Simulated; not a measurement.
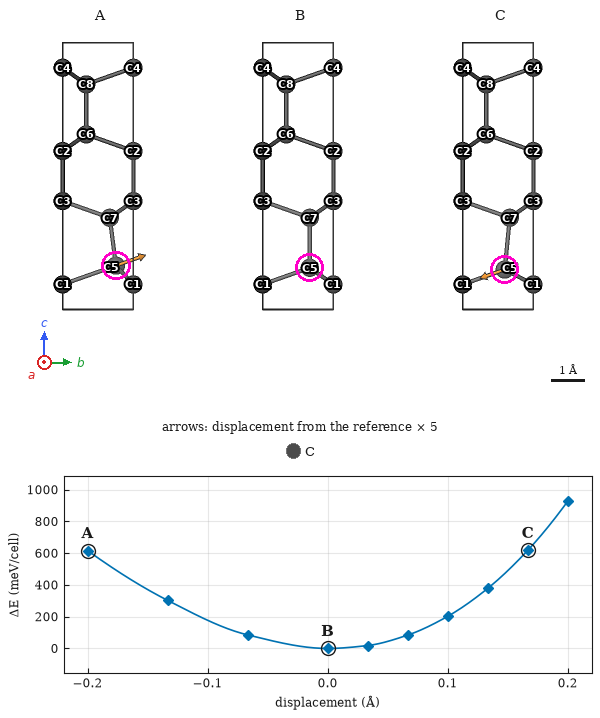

A scan of a crystal of C (P6_3/mmc): C5 (one in each cell of 8 atoms) is moved towards the nearest copy of atom 1 (C) at 1.544 Å, all else fixed. The lettered frames are marked on the plot. A ball-and-stick model of the cell of the calculation, seen along the a axis. The ringed atoms are those of the scanned coordinate. Orange arrows: displacements from the reference.

Level of theory: DFT PBE, scalar-relativistic, plane waves, PAW. Set-up: plane-wave cutoff 420 eV; k-point mesh 12 × 12 × 4; occupations gaussian; smearing width 0.05 eV; no spin polarisation. Energies (free energies at the smearing named) are counted from the cell as listed in its source, which wasn't relaxed.

Q: Describe the profile.

A: The lowest computed point lies at the displacement 0.00 Å (0 meV/cell). A fit over the points gives a curvature at zero of about 38 eV/Å². The well is lopsided: at ±0.2000 Å the energy is 1.5 times higher on the positive side. At the highest point the shortest interatomic distance is 1.34 Å, against 1.54 Å in the reference. The distortion takes the space group from P6_3/mmc to Cm.

Time and hardware: 10 of the runs behind this (PBE single point; inputs of 8 atoms) took 1.9 to 7.2 s of wall time each (median 7 s), on 2 threads of Arm Neoverse V2. Launch command: `dft run input.yaml --threads 2 --pin off --max-ram 5120MiB --backend cpu --events-out ev --progress --plain --runs-dir out`. The hosts were shared, so the times are rough. The program was a development build.
